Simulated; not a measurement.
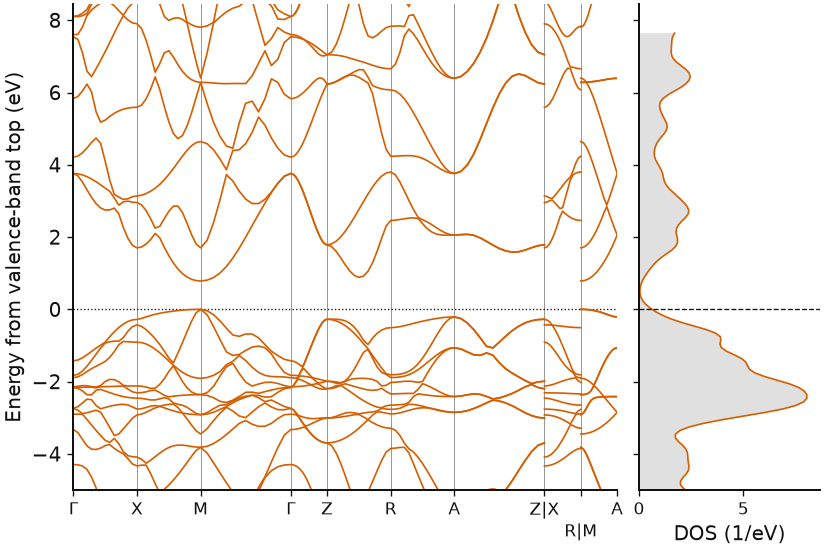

Band structure and density of states. Energies are counted from the top of the valence band. The DOS curve is built from the levels of the k mesh with Gaussians 0.55 eV wide, which also blur the band edges; ripples of that width can come from the mesh.

### What lattice type does the k path imply?

A primitive tetragonal lattice: the path Γ–X–M–Γ–Z–R–A–Z|X–R|M–A runs through the special points of its Brillouin zone.

The input:

```yaml
crystal:
  lattice:
    - [3.49446173, 0.0, 0.0]
    - [0.0, 3.49446173, 0.0]
    - [0.0, 0.0, 6.11629389]
  atoms:
    - { symbol: Pt, position: [0.0, 0.5, 0.0] }
    - { symbol: Pt, position: [0.5, 0.0, 0.5] }
    - { symbol: S, position: [0.0, 0.0, 0.25] }
    - { symbol: S, position: [0.0, 0.0, 0.75] }
hamiltonian:
  xc: r2scan
  pseudopotentials: { kind: paw }
kpoints:
  mp_grid: { grid: [8, 8, 5] }
  band_path:
    path:
      - [[0.0, 0.0, 0.0], [0.0, 0.5, 0.0], [0.5, 0.5, 0.0], [0.0, 0.0, 0.0], [0.0, 0.0, 0.5], [0.0, 0.5, 0.5], [0.5, 0.5, 0.5], [0.0, 0.0, 0.5]]
      - [[0.0, 0.5, 0.0], [0.0, 0.5, 0.5]]
      - [[0.5, 0.5, 0.0], [0.5, 0.5, 0.5]]
    npoints: 14
scf:
  occupations: { method: fermi_dirac, width: 0.05 }
  n_extra_bands: 10
output:
  forces: true
  stress: true
  eigenvalues: true
  fatbands: false
```

System: PtS, space group P4_2/mmc (No. 131), 4 atoms in the cell.

r2SCAN, built-in PAW, no spin polarisation, no spin-orbit coupling, 8×8×5 k mesh, 500 eV cutoff, Fermi-Dirac smearing of 0.05 eV.

### Metal, semiconductor or insulator, and what is the gap?

The bands leave a gap. The gap along this path is 0.78 eV and direct: both edges lie at M.

### What are the direct gaps at X, R and Z?

The direct gaps are 1.98 eV at X, 2.97 eV at R and 2.06 eV at Z.

### How many bands meet at the valence-band top?

Two bands meet at the valence-band top at M: it is doubly degenerate (spin aside).

Spin-orbit coupling is left out, which matters for Pt. The PAW data sets were made with another functional. LDA, GGA and most meta-GGA functionals understate gaps. The cell comes from a database of computed structures, and whether it is the stable form of this composition wasn't checked.

The r2SCAN band structure behind this (4 atoms in its input) took 30 s on 2 threads of Intel Xeon at 2.5 GHz (Skylake/Cascade Lake), with a peak memory of 0.56 GiB. The command was `dft run input.yaml --threads 2 --pin off --max-ram 5632MiB --backend cpu --events-out ev --progress --plain --runs-dir out`. The host was shared, and the program was a development build.
